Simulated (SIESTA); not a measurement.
# A series of single points on ErSi$_{2}$

System: ErSi$_{2}$ (P6/mmm, 3 atoms in the cell).
Method: Kohn-Sham DFT of a periodic cell, LDA, PseudoDojo 0.4 standard with PseudoDojo 3+ lanthanides (4f in the core), converted to PSML, spin-polarised (SIESTA 5.4.2).

The 7 runs differ only in the geometry, by an even scaling of the cell at fixed fractional positions. The structure derives from a Materials Project entry.

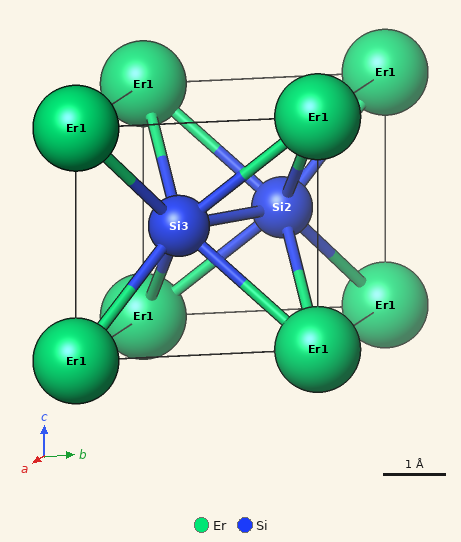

Figure 1. The structure of run 4 (ball-and-stick view of the cell of the calculation, seen slightly off an axis; atoms are numbered from 1 in the order of the input). An atom can appear more than once, as a periodic image.

### Input of run 4
```
SystemName                      ErSi2
SystemLabel                     ErSi2
NumberOfSpecies                 2
NumberOfAtoms                   3
%block ChemicalSpeciesLabel
  1  68 Er
  2  14 Si
%endblock ChemicalSpeciesLabel

LatticeConstant                 1.0 Ang
%block LatticeVectors
     4.0700706060     0.0000000000     0.0000000000
    -2.0350353030     3.5247845400     0.0000000000
     0.0000000000     0.0000000000     3.8615268000
%endblock LatticeVectors
AtomicCoordinatesFormat         Fractional
%block AtomicCoordinatesAndAtomicSpecies
     0.0000000000     0.0000000000     0.0000000000  1  Er
     0.3333333333     0.6666666667     0.5000000000  2  Si
     0.6666666667     0.3333333333     0.5000000000  2  Si
%endblock AtomicCoordinatesAndAtomicSpecies

%block kgrid.MonkhorstPack
    6   0   0  0.0
    0   6   0  0.0
    0   0   5  0.0
%endblock kgrid.MonkhorstPack
XC.Functional                   LDA
XC.Authors                      PW92
PAO.BasisSize                   DZP
PAO.EnergyShift                 0.003 Ry
Mesh.Cutoff                     800 Ry
Spin                            polarized
%block DM.InitSpin
    1   3.000
    2   0.000
    3   0.000
%endblock DM.InitSpin
OccupationFunction              FD
ElectronicTemperature           0.05 eV
MaxSCFIterations                200
SCF.MustConverge                false
SCF.Mixer.Method                Pulay
SCF.Mixer.Weight                0.1
SCF.Mixer.History               10
SCF.DM.Tolerance                5.0e-05
SCF.H.Tolerance                 1.0e-03 eV
WriteForces                     true
Charge.Mulliken                 end
%block SyntheticAtoms
  1
  6 6 5 5
  2.0 0.0 1.0 0.0
%endblock SyntheticAtoms
%block PAO.Basis
  Er 5
  n=5 0 2
    3.504 0.000
  n=6 0 2
    8.345 0.000
  n=5 1 2
    4.248 0.000
  n=6 1 1
    8.345
  n=5 2 2
    8.599 0.000
%endblock PAO.Basis
```

Command:
```bash
siesta ErSi2.fdf > ErSi2.out 2>&1
```

Run 6 differs from it as follows:
```diff
-     4.0700706060     0.0000000000     0.0000000000
-    -2.0350353030     3.5247845400     0.0000000000
-     0.0000000000     0.0000000000     3.8615268000
+     4.1236303087     0.0000000000     0.0000000000
+    -2.0618151543     3.5711686031     0.0000000000
+     0.0000000000     0.0000000000     3.9123421905
```

### Results, with one run withheld

```tsv
run	volume per atom (Å³)	free energy per atom, from the lowest run given (meV)	pressure (GPa)
1	17.358	0.00	1.04
2	17.727	0.02	−0.99
3	18.097	4.51	−2.88
4	18.466	13.25	−4.65
5	18.835	25.83	−6.22
6	19.205	?	?
7	19.574	60.77	−8.81
```

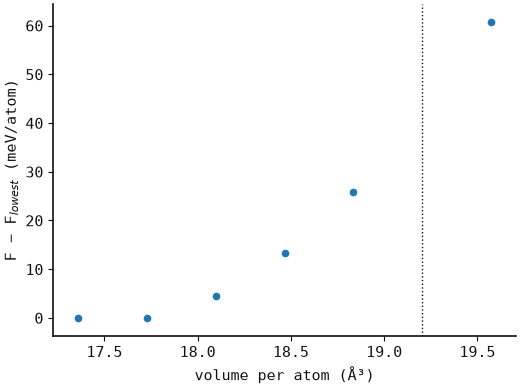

Figure 2. Free energy per atom of the runs given; the dotted line marks run 6.

Estimate the energy of run 6 from the others.

A cubic polynomial in V^(−2/3) (the Birch–Murnaghan form), fitted to the 6 runs given, misses them by at most 0.05 meV per atom. With x = V^(−2/3) − 0.14390 Å⁻², it reads F = 9.3359 − 4739.5 x + 5.661e+05 x² − 3.9422e+05 x³ (meV per atom). At run 6 it gives 41.76 meV per atom, and the run itself gives 41.81. The slope of the fit gives a pressure −dF/dV of −7.61 GPa there, and the run prints −7.59 GPa. The fit has its minimum at 17.545 Å³ per atom, where V d²F/dV² gives 99.9 GPa. Cell shape and fractional positions are held, so this is the stiffness under even scaling; the relaxed bulk modulus wasn't computed.

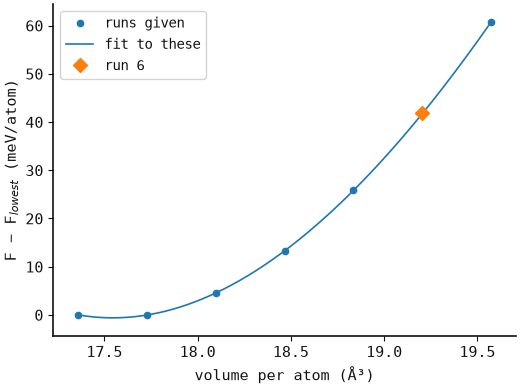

Figure 3. The fit and the withheld run.

### Some lines of the output (run 6)
```
[...]
outcell: Cell volume (Ang**3)        :     57.6139
stepf: Fermi-Dirac step function
siesta: Etot    =     -1456.460761
siesta: FreeEng =     -1456.483028
        iscf     Eharris(eV)        E_KS(eV)     FreeEng(eV)     dDmax    Ef(eV) dHmax(eV)
siesta: E_KS(eV) =            -1457.8914
siesta: E_KS - E_eggbox =     -1457.8914
siesta: Etot    =     -1457.891352
siesta: FreeEng =     -1457.914600
siesta:         Fermi =      -4.641756
siesta: Cell volume =         57.613852 Ang**3
    Orbital volume contribution        =           4.088268 eV
```

Notes on the run: xc_check: WARNING: Pseudopotential generated with GGA PBE functional. Points of doubt noted for this run: mulliken charges of long orbitals; trivalent lanthanide file without f moment. With a small basis of atomic orbitals these values can differ much from converged plane-wave results.

Cost: 7 timed runs behind this (LDA single point; inputs of 3 atoms) took 2.3 to 2.8 min of wall time each (median 2.6 min), on one thread of AMD EPYC 9R45 (Zen 5). Launch command of the longest: `siesta < ErSi2.fdf > ErSi2.out 2>&1`. The hosts were shared with other jobs, which can slow a run.
